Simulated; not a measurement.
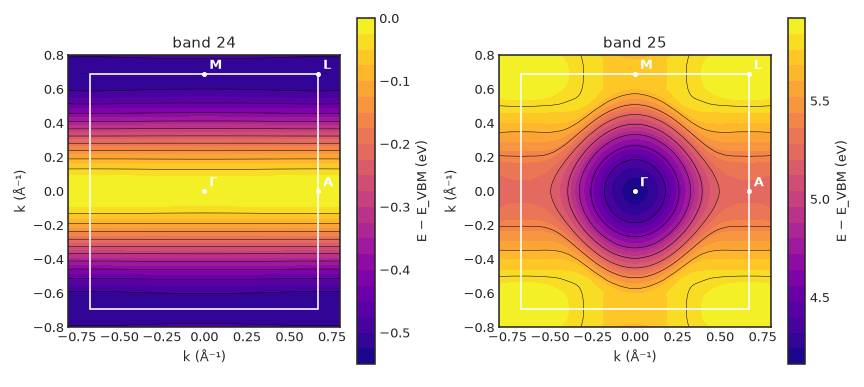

Two bands of KSrCO$_{3}$F (P-6m2) over the plane through Γ, A and M: the highest mostly filled and the lowest mostly empty one.

All numbers here come from DFT PBE, scalar-relativistic, plane waves, PAW; levels and slopes on a dense k mesh at the converged density. No spin polarisation. k mesh for the levels: 24×24×24. Unrelaxed database geometry (largest force 0.4 eV/Å).

**Give both levels and their distance at the named points.**

| point | lower band (eV) | upper band (eV) | distance (eV) |
| --- | --- | --- | --- |
| Γ | 0.00 | 4.20 | 4.20 |
| A | 0.00 | 5.26 | 5.26 |
| M | −0.52 | 5.75 | 6.27 |
| L | −0.53 | 5.92 | 6.44 |

**Where are the band edges of the whole zone?**

The valence band has one maximum at A, flat along one line in k (constant-energy surfaces there are tubes), with masses 1.27 and 1.27 mₑ across; the conduction band has one minimum at Γ, principal masses 0.58, 0.63 and 0.63 mₑ. The gap is indirect, 4.20 eV at this level of theory (semilocal functionals give gaps that are too small, and can reorder valleys that lie close). It is nearly direct: the smallest vertical gap, at Γ, is only 4.20 eV, so the kind of gap isn't settled at this level.

Spin-orbit coupling, left out here, can change the gap, its kind, the place of the band edges and the masses, since the compound holds Sr.

The run behind this (7 atoms in its input) took 4.4 min (wall time) on 2 threads of Arm Neoverse N1, with a peak memory of 1.3 GiB. Launch command: `dft run input.yaml --threads 2 --pin off --max-ram 5120MiB --backend cpu --events-out ev --progress --plain --runs-dir out`. The host was shared, and the program was a development build.
